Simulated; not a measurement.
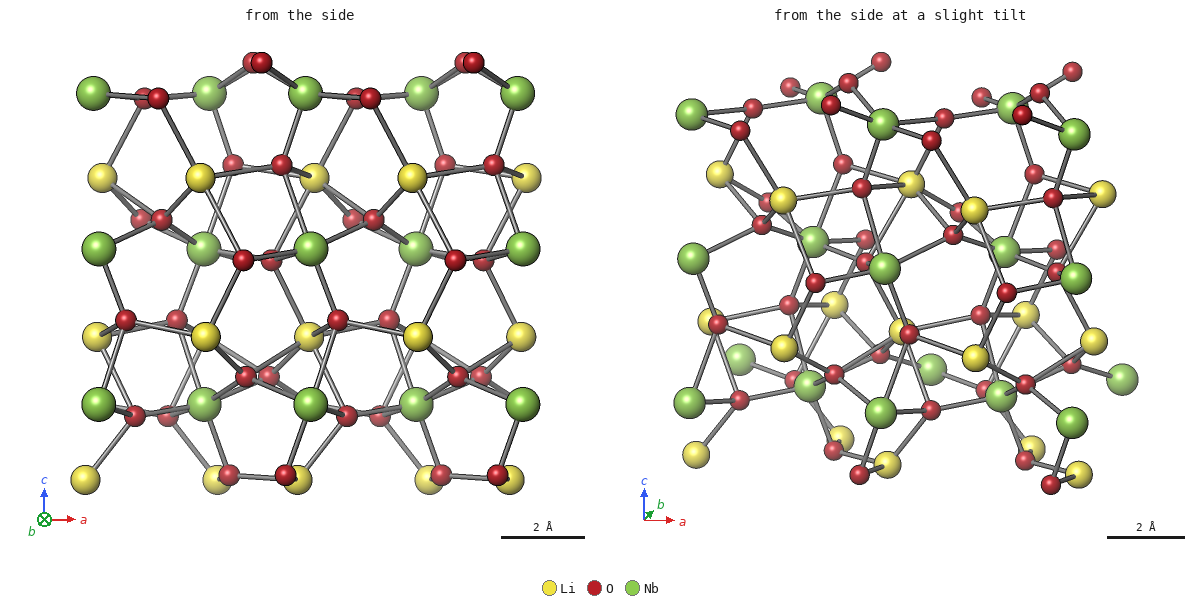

A ball-and-stick picture of a periodic slab, seen from the side and from the side at a slight tilt. The surface normal points up in side views; the vacuum is left out. 2×1 cells are drawn in the plane, with atoms at the edges repeated.

The cell holds 6 Li, 6 Nb, 18 O. The slab was cut from bulk LiNbO3 (R3c).

**Which atoms form the outer planes?**

The top face ends in O, the bottom face in Li and O. The faces differ, so the slab can carry a dipole.

**Give the thickness from the bottom atom to the top atom.**

About 10 Å from the lowest to the highest atom.

**What facet is shown?**

(0 1 2).

Method: DFT PBEsol, scalar-relativistic, plane waves, PAW; a cutoff energy of 420 eV, the zone sampled with 5×5×1 points, Gaussian smearing of 0.05 eV, no spin polarisation.

**At what depth below vacuum (top side) do the band edges lie?**

The valence edge lies 6.25 eV below it (ionisation potential) and the conduction edge 3.90 eV (electron affinity). These are Kohn-Sham band edges, only estimates of the true removal and addition energies, and on cut faces they can belong to dangling-bond states in place of the bulk bands.

It goes back to a structure based on an entry of the Crystallography Open Database, from which, or from its relaxed cell, a slab was cut. The atoms were relaxed in a fixed cell with the program, DFT PBEsol, scalar-relativistic, plane waves, PAW.

The PBEsol relaxation behind this (30 atoms in its input) needed 10 min (wall time) on 4 threads of Intel Xeon at 2.5 GHz (Skylake/Cascade Lake), with a peak memory of 2.3 GiB. The command was `dft run input.yaml --threads 4 --pin off --max-ram 10240MiB --backend cpu --events-out ev --progress --plain --runs-dir out`. The host was shared, so the time is rough. The program was a development build.
